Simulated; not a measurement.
TiPbO3

Input file:

```
crystal:
  lattice:
    - [3.8393645763, 0.0, 0.0]
    - [0.0, 3.8393645763, 0.0]
    - [0.0, 0.0, 4.7789541557]
  atoms:
    - { symbol: Ti, position: [0.5, 0.5, 0.5163978089] }
    - { symbol: Pb, position: [0.0, 0.0, -0.0424875709] }
    - { symbol: O, position: [0.5, 0.5, 0.1522906954] }
    - { symbol: O, position: [0.5, 0.0, 0.6274995333] }
    - { symbol: O, position: [0.0, 0.5, 0.6274995333] }
basis:
  ecutwfc: 420
kpoints:
  mp_grid: { grid: [8, 8, 6] }
hamiltonian:
  xc: pbe
scf:
  occupations: { method: gaussian, width: 0.02 }
output:
  forces: true
  stress: true
  eigenvalues: true
  write_density: true
  write_potential: true
  elf: true
  volumetric_format: npy
relax:
  adjacent_minimum: "off"
  f_tol: 0.005
  max_steps: 80
  cell: { stress_tol: 0.05 }
```

Launched as:

```sh
dft run input.yaml --threads 2 --pin off --max-ram 5120MiB --backend cpu --events-out ev --progress --plain --runs-dir out
```

Below, planes, directions and counts refer to the conventional cell (a = 3.84 Å, b = 3.84 Å, c = 4.78 Å, α = 90.00°, β = 90.00°, γ = 90.00°).

The fields are those of the relaxed geometry.

Space group P4mm; computed without spin polarisation.

Theory: DFT PBE, scalar-relativistic, plane waves, PAW.

Core electrons are frozen (PAW), and the valence fields are smoothed inside the atomic spheres.

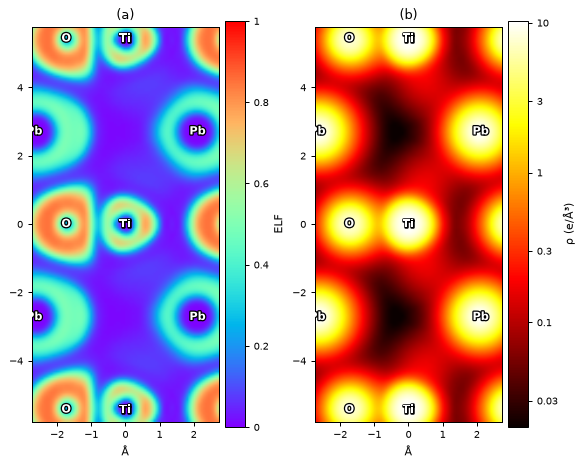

Figure 1. (a) electron localisation function; (b) valence electron density on the (110) plane of the conventional cell.

> Interpret the plot.

Atoms in the plane: Ti, Pb and O.
Ti–O (1.74 Å): the density is about 1.3 e/Å³ at the midpoint; the ELF peaks at about 0.80 in the valence shell of O, 0.5 Å from its nucleus, and is about 0.35 at the midpoint.
Between the atoms the lowest density in this plane is 0.02 e/Å³.
The features right at Ti lie inside the PAW spheres, where the map follows smoothed inner orbitals and isn't to be read closely.

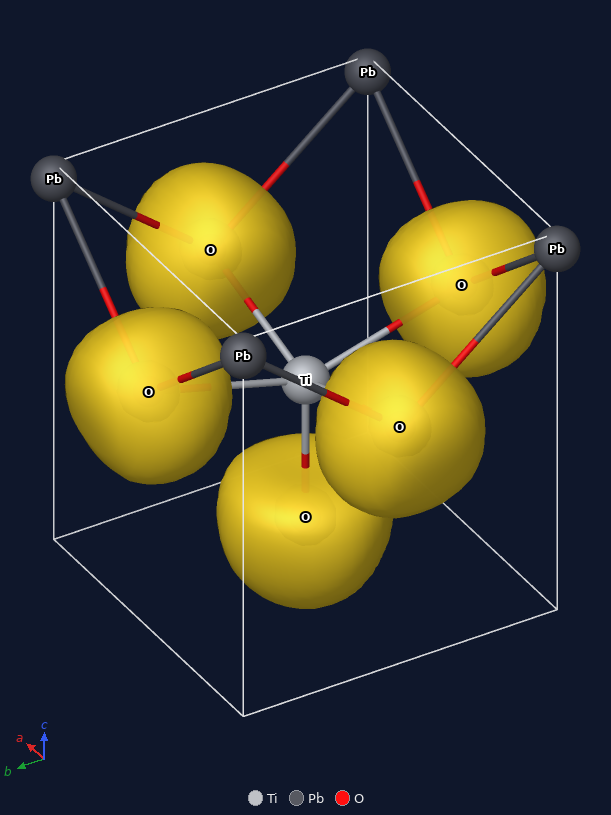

Figure 2. Isosurface of the ELF at 0.65 (yellow), seen at an oblique angle. Only the valence region is drawn (cores and ρ < 0.01 e/Å³ removed). Sticks mark near contacts.

> Identify the bonds, lone pairs and shells in this picture.

The ELF exceeds this value in three regions wrapped around O (the valence shell of each), counted in one cell of 5 atoms. Regions shared between cells count once. Profiles from the grid: Pb–O (2.48 Å): the ELF is about 0.15 at the midpoint; no localised pair shows between them.

> Does the calculation give a band gap?

It is gapped, with a Kohn–Sham gap of 2.0 eV at the computed k-points (the band edges may lie off the mesh, which would make the gap smaller).

A run of the PBE cell relaxation behind this (5 atoms in its input) needed 27 s on 2 threads of Arm Neoverse N1, with a peak memory of 0.4 GiB. The host was shared with other jobs. The program was a development build.
